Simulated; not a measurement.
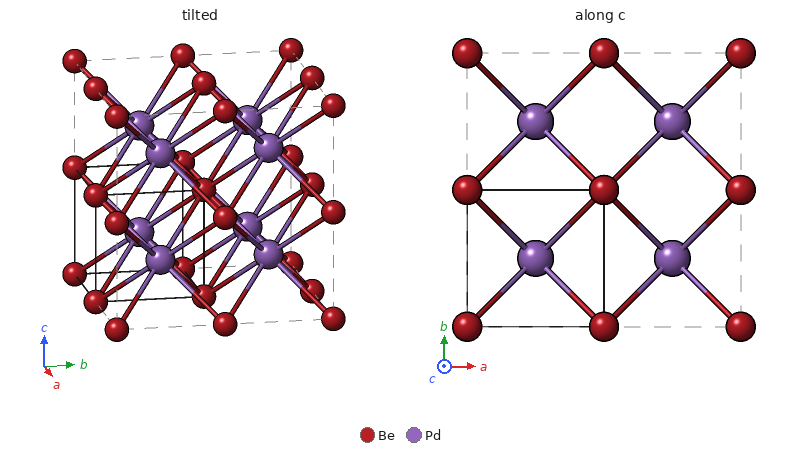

The image is a ball-and-stick drawing of a crystal, viewed slightly off an axis and along the c axis. The solid frame is a single conventional unit cell within a 2×2×2 block.

BePd, space group Pm-3m (No. 221), a = 2.81 Å, b = 2.81 Å, c = 2.81 Å, α = 90.00°, β = 90.00°, γ = 90.00°.

The numbers come from an electronic-structure code, DFT PBEsol, scalar-relativistic, plane waves, PAW, using wavefunction cutoff 420 eV, 18×18×18 k-points, Gaussian smearing of 0.15 eV, no spin polarisation.

Predict the gap.

No gap: in this calculation bands cross the Fermi level.

State the hydrostatic pressure.

The computed pressure is -3.0 GPa (stretched: it would shrink).

The starting point was a structure as deposited in the Crystallography Open Database. Earlier steps of the study may have refined or changed the cell and positions. It was the input of a calculation with the program.

Timing: a run of the PBEsol single point behind this (2 atoms in its input) needed 3.6 s (wall time) on one thread of Arm Neoverse V2, with a peak memory of 0.33 GiB. The host was shared with other jobs. The program was a development build.
